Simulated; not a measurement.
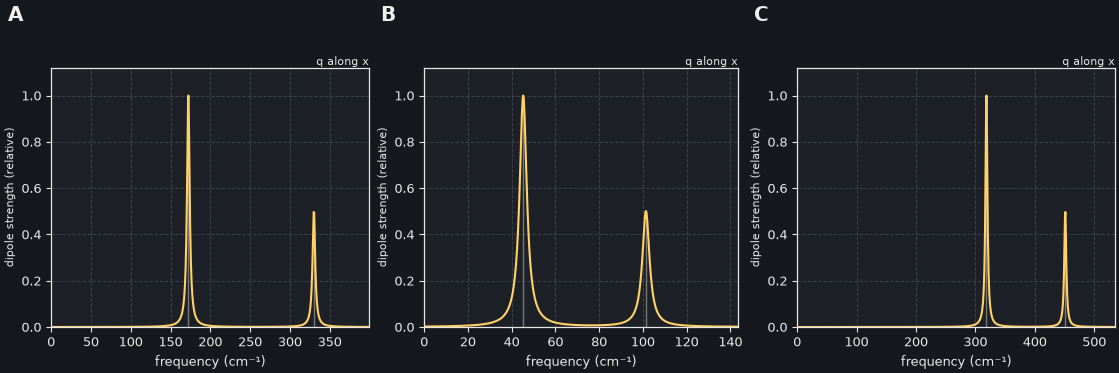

Each panel shows the polar optical modes, transverse and longitudinal, approaching the zone centre along x for one of these solids: BaF₂, Fm-3m (No. 225), 20.0 Å³/atom; Li₂S, Fm-3m (No. 225), 15.5 Å³/atom; TlBr, Fm-3m (No. 225), 38.9 Å³/atom.

Computed with an electronic-structure code: optical phonons of an insulator on the approach to the zone centre along x, y and z with the field of polar modes, imaginary frequencies are negative; plane waves with PAW datasets. Level: PBE, no spin polarisation.

### Which panel belongs to which solid?

A is BaF₂ (strongest line at 172.4, highest clear line at 330.1 cm⁻¹); B is TlBr (strongest line at 45.3, highest clear line at 101.4 cm⁻¹); C is Li₂S (strongest line at 318.6, highest clear line at 451.3 cm⁻¹).

Run times: 3 timed runs behind this (PBE phonon) took 39 s to 2 min of wall time each, on one thread of Arm Neoverse N1 (where recorded). Some hosts were shared, so the times are rough. The program was a development build.
